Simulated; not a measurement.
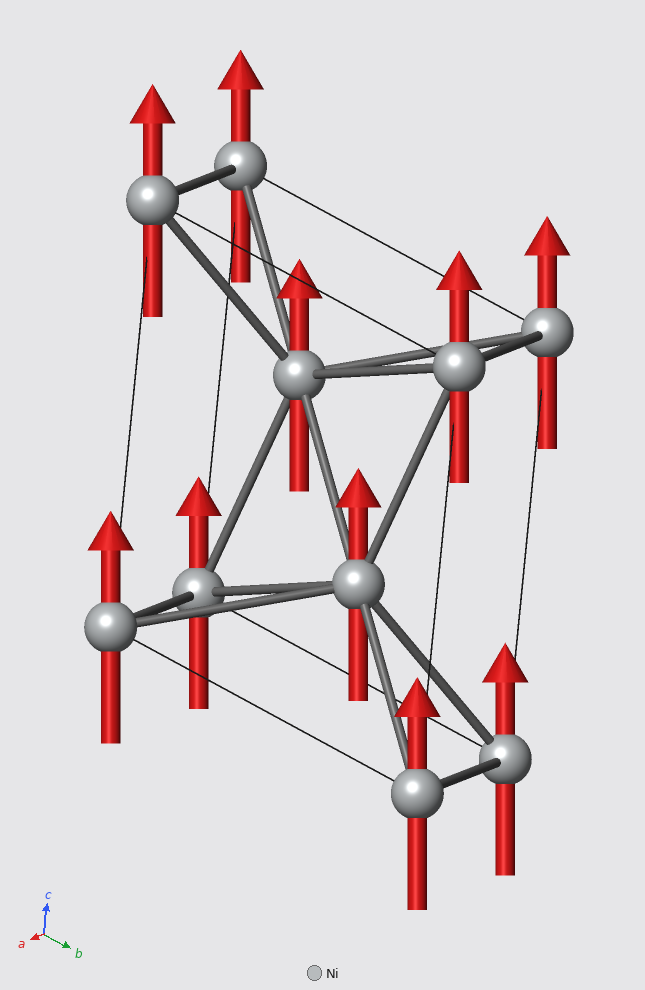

Crystal structure, ball-and-stick style, seen slightly off an axis. Atoms at the boundary of the cell (the run's own, in a reduced setting) (the box) are drawn once for each face, edge or corner they touch. Arrows are the site magnetic moments above 0.25 μB; longer means larger, and red and blue are up and down (without spin-orbit coupling the axis itself is arbitrary).

This is the state reached for Ni. All computed values are from the program, DFT PBE, scalar-relativistic, plane waves, PAW. Settings: a basis cut at 420 eV, k-points about 0.22 Å⁻¹ apart, Gaussian smearing of 0.1 eV, collinear spins.

**Read the magnetic state from the picture.**

Ferromagnetic (within this cell). Site moments: 3 Ni +0.7 μB. The net spin moment of the whole cell is 1.9 μB.

It goes back to a structure based on an entry of the Materials Project. It was relaxed with the program, DFT PBE, scalar-relativistic, plane waves, PAW under a constraint or pressure on the cell, so some stress remains.

At this level of theory the cell isn't at rest (compressed, at 7 GPa), so its distances can differ from those at equilibrium, the more so the softer the solid, and its magnetic state may change on relaxation.

Timing: the PBE cell relaxation behind this (3 atoms in its input) took 2.2 min (wall time) on 4 threads of Arm Neoverse N1, with a peak memory of 0.85 GiB. The command was `dft run input.yaml --threads 4 --pin off --max-ram 8192MiB --backend cpu --events-out ev --progress --plain --runs-dir out`. The host was shared, and the program was a development build.
